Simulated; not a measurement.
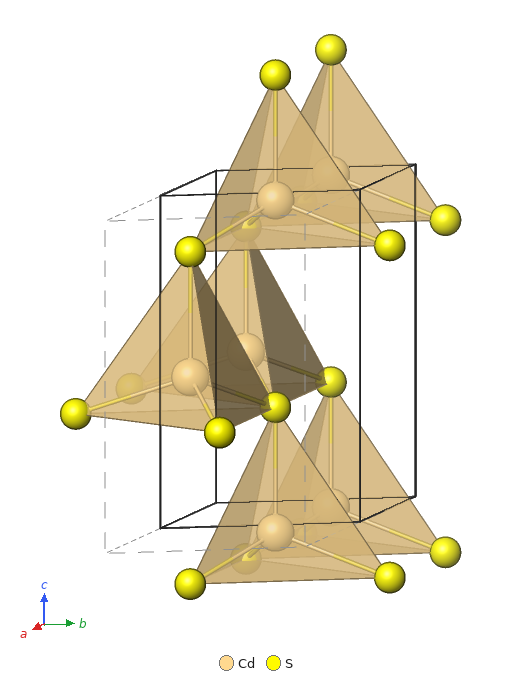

Structure drawing (polyhedral), viewed slightly off an axis. A block of 2×1×1 cells is shown, with one conventional unit cell in solid outline. Some neighbours outside the box are added.

CdS, space group P6_3mc (No. 186), a = 4.12 Å, b = 4.12 Å, c = 6.71 Å, α = 90.00°, β = 90.00°, γ = 120.00°.

Computational set-up: DFT PBEsol, scalar-relativistic, plane waves, PAW, a 420 eV plane-wave basis, a 6×6×4 grid in reciprocal space, no spin polarisation.

> What is the band gap, if any?

A semiconductor at this level, with a gap of 1.09 eV on the k-mesh (the true edges may lie between mesh points, so the gap can be somewhat smaller).

> How far is the cell from zero pressure?

The computed pressure is 0.0 GPa, close to zero.

Provenance: a structure as deposited in the Crystallography Open Database. Earlier steps of the study may have refined or changed the cell and positions. It was run through an electronic-structure code as a DFT input.

The run behind this (4 atoms in its input, 2 SCF iterations) took 14 s (wall time) on one thread of Arm Neoverse V1, with a peak memory of 0.43 GiB. The host was shared, so the time is rough. The program was a development build.
